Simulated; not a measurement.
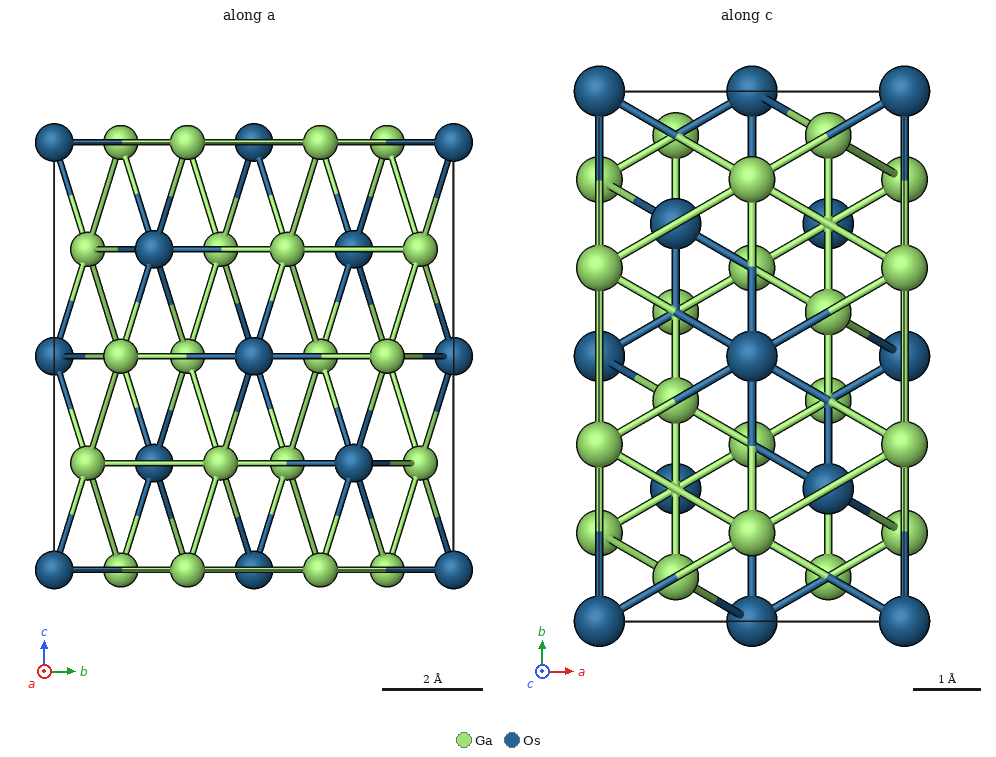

View along the a axis and along the c axis, drawn as a ball-and-stick model. The conventional unit cell is drawn as a box.

Ga₂Os, space group Fddd (No. 70), a = 4.62 Å, b = 8.03 Å, c = 8.59 Å, α = 90.00°, β = 90.00°, γ = 90.00°.

Method used: DFT r2SCAN, scalar-relativistic, plane waves, PAW. It ran with plane-wave cutoff 500 eV, k-points about 0.22 Å⁻¹ apart, Gaussian smearing of 0.02 eV, no spin polarisation.

> Is the electronic structure metallic or gapped?

A semiconductor at this level, with a gap of 0.98 eV on the k-mesh (the true edges may lie between mesh points, so the gap can be somewhat smaller).

Provenance: a structure based on an entry of the Crystallography Open Database. It was relaxed at fixed volume with DFT r2SCAN, scalar-relativistic, plane waves, PAW.

At this level of theory the run's own cell isn't at rest (compressed, at 14 GPa), so its distances can differ from those at equilibrium, the more so the softer the solid.

The r2SCAN fixed-volume relaxation behind this (6 atoms in its input) took 60 s (wall time) on one thread of AMD EPYC 9R45 (Zen 5), with a peak memory of 0.89 GiB. The host was shared, and the program was a development build.
